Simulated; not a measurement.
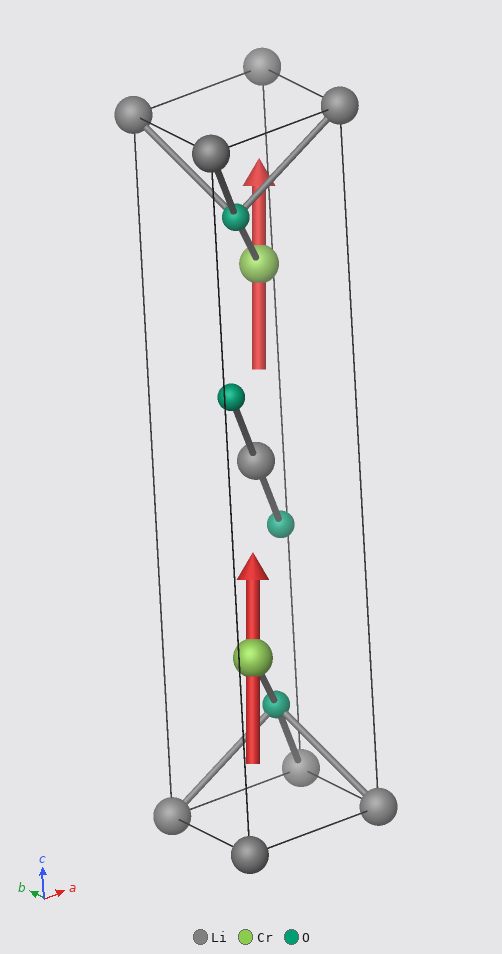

The figure gives a ball-and-stick picture of the atoms, viewed slightly off an axis. Thin lines show the cell (the run's own, in a reduced setting), with boundary atoms drawn in all their periodic places. Arrows are the site magnetic moments above 0.25 μB (those induced on non-metal atoms are left out); longer means larger, and red and blue are up and down (without spin-orbit coupling the axis itself is arbitrary).

This is one of several states within 2 meV/atom of each other for LiCrO2. Electronic-structure method: DFT, PAW plane waves, r2SCAN. Parameters: plane-wave cutoff 500 eV, k-points about 0.38 Å⁻¹ apart, Fermi-Dirac smearing of 0.1 eV, collinear spins.

Read the magnetic state from the picture.

Ferromagnetic (within this cell). Site moments: 2 Cr +2.4 μB. The net spin moment of the whole cell is 6.0 μB, including what lies between the atoms and on sites without an arrow.

Origin: a structure as deposited in the Crystallography Open Database, scaled to 98.9 % of the listed volume; unrelaxed. The program was used for an electronic-structure calculation on it.

Cost: the run behind this (8 atoms in its input) took 54 s of wall time on one thread (processor not recorded). The program was a development build.
